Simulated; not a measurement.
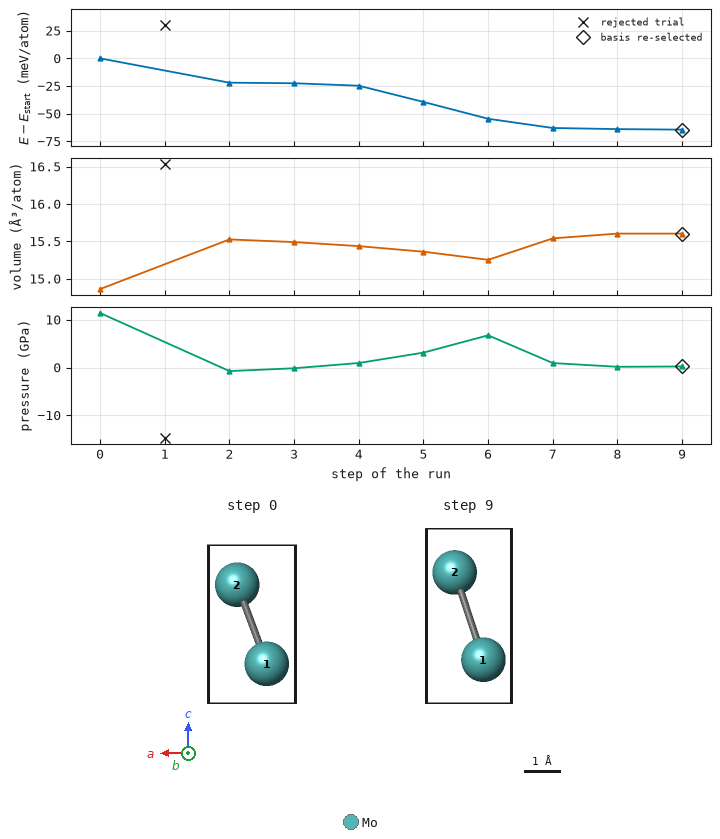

First and last geometry of a relaxation of a crystal of Mo (a generated structure, set up in P6_3/mmc) (coarse preliminary run), with the history of the run. The picture is a ball-and-stick view of the cell of the calculation, seen from a free direction.

Case: Ru → Mo on all its sites, cell and atoms relaxed.

These are results of an electronic-structure code, DFT PBEsol, scalar-relativistic, plane waves, PAW, not measurements. Settings: plane-wave cutoff 420 eV; k-point mesh 12 × 12 × 4; occupations gaussian; smearing width 0.1 eV; no spin polarisation; cell and atoms relaxed; force threshold 0.05 eV/Å; at most 60 steps.

### Read the history and describe the run.

It converged. After 7 accepted moves (9 points after the start) the energy has fallen by 64.4 meV per atom. All forces vanish by symmetry, so only the cell relaxes. The pressure goes from 11.40 to 0.21 GPa. The line search rejected the trial step at point 1 of the run, counted from 0. At 1 point the geometry stayed and the basis and grid were re-selected for the new cell (energy shift of 0.5 meV per atom at most each time). The atoms keep their places relative to the cell (all moves are under 0.005 Å). The drawn cell changes as follows: a = b 2.790 → 2.722 Å (−2.4 %), c 4.410 → 4.865 Å (+10.3 %); the volume changes by +5.0 %. Among the contacts that change: Mo1–Mo2 2.731 → 2.896 Å, Mo1–Mo1 2.790 → 2.722 Å. The space group stays P6_3/mmc (No. 194).

A run of the PBEsol cell relaxation behind this (2 atoms in its input) needed 14 s (wall time) on one thread of Arm Neoverse V2, with a peak memory of 0.31 GiB. The command was `dft run input.yaml --threads 1 --pin off --max-ram 2560MiB --backend cpu --events-out ev --progress --plain --runs-dir out`. The host was shared, so the time is rough. The program was a development build.
